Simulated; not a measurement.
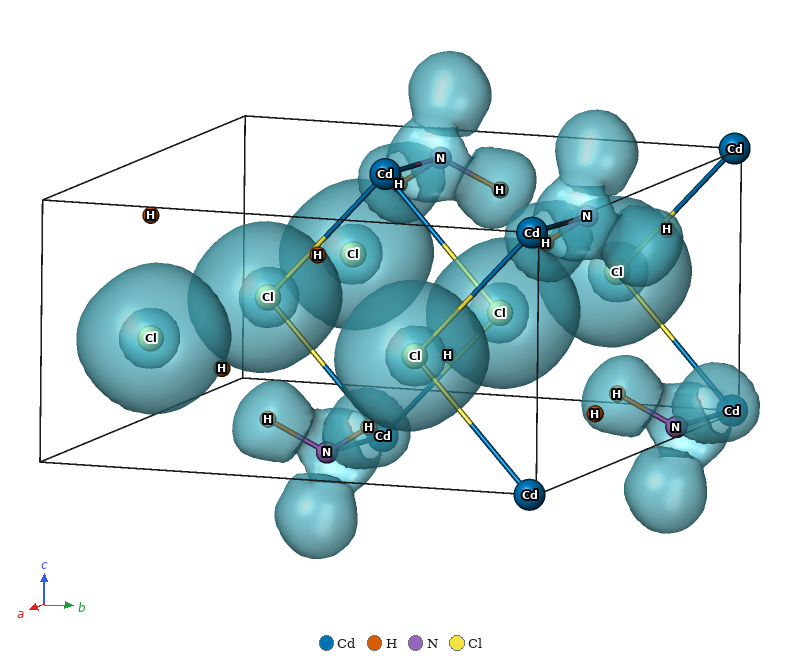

Figure 1: CdH$_{6}$N$_{2}$Cl$_{2}$. Isosurface of the ELF at 0.75 (cyan), seen slightly off an axis. Core shells and regions of very low density are left out. Sticks mark near contacts.

Space group C2; a cell that goes back to a database of computed crystals (as listed there, or changed since), not necessarily the ambient phase.

Theory: DFT PBE+D3(BJ), scalar-relativistic, plane waves, PAW.

In a PAW calculation such maps are meaningful between the atoms, not at the nuclei.

### Identify the bonds, lone pairs and shells in this picture.

At this value the surface marks out four regions wrapped around Cl (the valence shell of each) and four joined regions spread over several atoms (H, N), in which their bonds and any lone pairs are merged, counted in one cell of 22 atoms. Any copies at cell faces, edges or corners count once. Profiles from the grid: N–H (1.02 Å): the ELF climbs to about 1 towards the hydrogen, as it does in any bond to H; a covalent bond by its length. Cd–N (2.25 Å): the ELF peaks at about 0.90 in the valence shell of N, 0.7 Å from its nucleus, and is about 0.15 at the midpoint: no shared electron pair shows on this line.

### Does the calculation give a band gap?

It is gapped, with a Kohn–Sham gap of 3.6 eV at the computed k-points (the band edges may lie off the mesh, which would make the gap smaller).

Timing: the PBE+D3(BJ) cell relaxation behind this (11 atoms in its input) needed 15 s (wall time) on 2 threads of Arm Neoverse V2, with a peak memory of 0.44 GiB. Launch command: `dft run input.yaml --threads 2 --pin off --max-ram 5120MiB --backend cpu --events-out ev --progress --plain --runs-dir out`. The host was shared, so the time is rough. The program was a development build.
